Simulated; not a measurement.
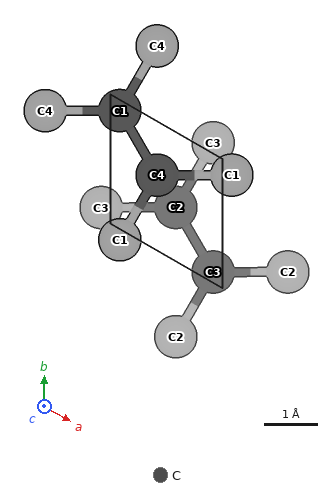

The input geometry of the first run (ball-and-stick view of the cell of the calculation, along the c axis; neighbours outside the cell are drawn fainter; atoms are numbered from 1 in the order of the input).

# C: a changed input and its effect

System: C (4 atoms in the cell).
Method of the first run: DFT, PBE, dispersion d4, plane waves, PAW, no spin polarisation.

The structure derives from a Materials Project entry. Text and figures count atoms from 1; the logs count them from 0 in places.

## The input, the first run
```yaml
crystal:
  lattice:
    - [1.2327689981, -2.1341461166, -0.037347557]
    - [1.2327689981, 2.1341461166, 0.037347557]
    - [0.0, 0.1189822145, 6.7989836842]
  atoms:
    - { symbol: C, position: [0.0833101797, 0.9166898203, 0.75] }
    - { symbol: C, position: [0.5833101797, 0.4166898203, 0.25] }
    - { symbol: C, position: [0.9166898203, 0.0833101797, 0.25] }
    - { symbol: C, position: [0.4166898203, 0.5833101797, 0.75] }
basis:
  ecutwfc: 420
kpoints:
  mp_grid: { grid: [22, 22, 8] }
hamiltonian:
  xc: pbe
  dispersion: d4
scf:
  occupations: { method: gaussian, width: 0.15 }
  mixing: { preconditioner: resta }
output:
  forces: true
  eigenvalues: true
  stress: true
```

Command:
```bash
dft run input.yaml --threads 1 --pin off --max-ram 2560MiB --backend cpu --events-out ev --progress --plain --runs-dir out
```

Hardware: 1 thread of AMD EPYC (Zen 5), 32 GiB of memory available, shared host.

## Output, shortened to warnings, some set-up lines, iterations and results (the first run)
```
Basis set: ecut = 420 eV, 669 PW (Γ), exchange–correlation on 36×36×96 points (8 copies of the dense FFT grid, shifted against one another)
Symmetry: 8 space group operations
k-points: 1025 of 3872
Initial density: superposition of atomic densities (neutral atoms: chi_scale 0, normalization atom), corrected by the library's trained network
[...]
SCF iter   1: F=—  HF=-1004.409882 eV  |F-HF|=—  |Δ(HF+E_count)|=         —  Δρ=2.55e-3  dr2=2.09e-3  ethr=1.77e-3  ⟨swp⟩=5.3  Hψ=66714  notcnv=0
SCF iter   2: F=—  HF=-1004.410082 eV  |F-HF|=—  |Δ(HF+E_count)|=   2.00e-4  Δρ=1.05e-3  dr2=1.88e-4  ethr=1.31e-5  ⟨swp⟩=2.5  Hψ=28562  notcnv=0
SCF iter   3: F=—  HF=-1004.410315 eV  |F-HF|=—  |Δ(HF+E_count)|=   2.34e-4  Δρ=2.54e-4  dr2=4.35e-6  ethr=1.18e-6  ⟨swp⟩=2.2  Hψ=20626  notcnv=0
SCF iter   4: F=—  HF=-1004.410363 eV  |F-HF|=—  |Δ(HF+E_count)|=   4.73e-5  Δρ=1.81e-5  dr2=4.40e-8  ethr=2.72e-8  ⟨swp⟩=2.1  Hψ=20372  notcnv=0
SCF iter   5: F=-1004.410363 eV  HF=-1004.410363 eV  |F-HF|=2.12e-9  |Δ(HF+E_count)|=   1.41e-7  Δρ=1.93e-6  dr2=6.09e-10  ethr=2.75e-10  ⟨swp⟩=2.1  Hψ=20568  notcnv=0
SCF iter   6: F=-1004.410363 eV  HF=-1004.410363 eV  |F-HF|=3.87e-12  |Δ(HF+E_count)|=   2.28e-9  Δρ=1.65e-7  dr2=7.12e-12  ethr=3.81e-12  ⟨swp⟩=1.5  Hψ=38085  notcnv=0
SCF 1 converged in 6 iterations: F = -1004.410363 eV  dr2 = 7.12e-12
SCF converged after 6 iterations
Free energy (F): -1004.410363 eV
Harris-Foulkes:  -1004.410363 eV  (|F-HF|=3.87e-12)
Internal energy: -1004.409744 eV  (E = F + TS)
E sigma→0 (E₀):  -1004.410054 eV
Entropy (-TS):   -0.000618 eV (-0.155 meV/atom)
Fermi energy:    6.803183 eV
--- Per-component energies (eV) ---
  E_band       = -36.547080
  E_kinetic    = 363.755349
  E_local      = -624.475000  (includes V_loc(G=0)·N_el)
  E_nonlocal   = 109.219026
  E_hartree    = 189.991268
  E_xc         = -192.063118
  E_vxc        = -237.809663  (∫ρ·V_xc dr)
  E_paw        = -397.380383  (= ΣΔE_a)
  E_vpaw       = -27.219301  (= ΣTr[D̂ρ^β])
  E_aug_tail   = 0.000029  (compensation charges beyond the density's cutoff)
  E_ewald      = -452.766132
  E_disp       = -0.690783  (pairwise vdW)
  E_smearing   = -0.000618  (= −TS)
  E_closure    = -0.000000  (closes the sum)
  Σ components = -1004.410363   (vs F -1004.410363, Δ=0.00e0)
--- Forces (eV/Å), atoms counted from 1 ---
  atom   1  C      0.00000000    -0.00729465    -0.00389995
  atom   2  C      0.00000000    -0.00729465    -0.00389995
  atom   3  C     -0.00000000     0.00729465     0.00389995
  atom   4  C     -0.00000000     0.00729465     0.00389995
  max |Σ_I F_I| component: 1.11e-16 eV/Å
--- Stress (GPa, compression-positive) ---
       -2.454941      -0.000000       0.000000
       -0.000000      -2.636984       0.036837
        0.000000       0.036835      -0.361269
  P = ⅓ Tr σ = -1.8177 GPa (-18.177 kbar)
```

For the second run the input was changed thus:
```diff
-  dispersion: d4
+  dispersion: d3bj
-  mixing: { preconditioner: resta }
```

How does the second run compare with the first run?

The total energies belong to different models, so their difference says nothing on which is more stable or more accurate. The pressure goes from −1.82 to −0.07 GPa. The number of SCF iterations is the same. On the same kind of shared host the second run took about 1.5 times as long.

## Output, shortened to warnings, some set-up lines, iterations and results (the second run)
```
Basis set: ecut = 420 eV, 669 PW (Γ), exchange–correlation on 36×36×96 points (8 copies of the dense FFT grid, shifted against one another)
Symmetry: 8 space group operations
k-points: 1025 of 3872
Initial density: superposition of atomic densities (neutral atoms: chi_scale 0, normalization atom), corrected by the library's trained network
[...]
SCF iter   1: F=—  HF=-1004.335075 eV  |F-HF|=—  |Δ(HF+E_count)|=         —  Δρ=2.55e-3  dr2=2.09e-3  ethr=1.77e-3  ⟨swp⟩=5.3  Hψ=66714  notcnv=0
SCF iter   2: F=—  HF=-1004.335560 eV  |F-HF|=—  |Δ(HF+E_count)|=   4.85e-4  Δρ=1.54e-3  dr2=9.11e-4  ethr=1.31e-5  ⟨swp⟩=1.9  Hψ=25362  notcnv=0
SCF iter   3: F=—  HF=-1004.335525 eV  |F-HF|=—  |Δ(HF+E_count)|=   3.46e-5  Δρ=2.87e-4  dr2=1.16e-5  ethr=5.69e-6  ⟨swp⟩=2.1  Hψ=20226  notcnv=0
SCF iter   4: F=—  HF=-1004.335556 eV  |F-HF|=—  |Δ(HF+E_count)|=   3.10e-5  Δρ=2.35e-5  dr2=1.91e-7  ethr=7.26e-8  ⟨swp⟩=2.5  Hψ=19722  notcnv=0
SCF iter   5: F=-1004.335556 eV  HF=-1004.335556 eV  |F-HF|=6.02e-10  |Δ(HF+E_count)|=   6.00e-8  Δρ=6.47e-6  dr2=6.01e-9  ethr=1.19e-9  ⟨swp⟩=2.5  Hψ=20197  notcnv=0
SCF iter   6: F=-1004.335556 eV  HF=-1004.335556 eV  |F-HF|=7.05e-12  |Δ(HF+E_count)|=  1.45e-10  Δρ=3.19e-7  dr2=2.74e-11  ethr=3.75e-11  ⟨swp⟩=2.0  Hψ=42118  notcnv=0
SCF 1 converged in 6 iterations: F = -1004.335556 eV  dr2 = 2.74e-11
SCF converged after 6 iterations
Free energy (F): -1004.335556 eV
Harris-Foulkes:  -1004.335556 eV  (|F-HF|=7.05e-12)
Internal energy: -1004.334938 eV  (E = F + TS)
E sigma→0 (E₀):  -1004.335247 eV
Entropy (-TS):   -0.000618 eV (-0.155 meV/atom)
Fermi energy:    6.803182 eV
--- Per-component energies (eV) ---
  E_band       = -36.547112
  E_kinetic    = 363.755344
  E_local      = -624.474985  (includes V_loc(G=0)·N_el)
  E_nonlocal   = 109.219022
  E_hartree    = 189.991259
  E_xc         = -192.063117
  E_vxc        = -237.809661  (∫ρ·V_xc dr)
  E_paw        = -397.380382  (= ΣΔE_a)
  E_vpaw       = -27.219304  (= ΣTr[D̂ρ^β])
  E_aug_tail   = 0.000029  (compensation charges beyond the density's cutoff)
  E_ewald      = -452.766132
  E_disp       = -0.615976  (pairwise vdW)
  E_smearing   = -0.000618  (= −TS)
  E_closure    = -0.000000  (closes the sum)
  Σ components = -1004.335556   (vs F -1004.335556, Δ=0.00e0)
--- Forces (eV/Å), atoms counted from 1 ---
  atom   1  C      0.00000000    -0.00733969    -0.00388191
  atom   2  C      0.00000000    -0.00733969    -0.00388191
  atom   3  C     -0.00000000     0.00733969     0.00388191
  atom   4  C     -0.00000000     0.00733969     0.00388191
  max |Σ_I F_I| component: 8.67e-19 eV/Å
--- Stress (GPa, compression-positive) ---
       -0.022170      -0.000000       0.000000
       -0.000000      -0.201731       0.072867
        0.000000       0.072865       0.012319
  P = ⅓ Tr σ = -0.0705 GPa (-0.705 kbar)
```

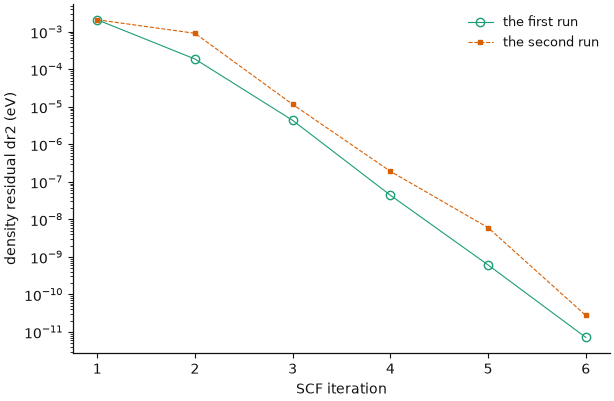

Convergence of the two runs: density residual dr2 against the SCF iteration. The first run takes 6 iterations in all, and the second run takes 6.

## The two runs side by side

| quantity | the first run | the second run |
| --- | --- | --- |
| outcome | converged | converged |
| free energy per atom (eV) | −251.1026 | −251.0839 |
| gap on the mesh (eV) | 0.00 | 0.00 |
| pressure (GPa) | −1.82 | −0.07 |
| largest force (eV/Å) | 0.008 | 0.008 |
| SCF iterations | 6 | 6 |
| irreducible k-points | 1025 | 1025 |
| plane waves at Γ | 669 | 669 |
| wall time (shared host) | 7.7 s | 12 s |
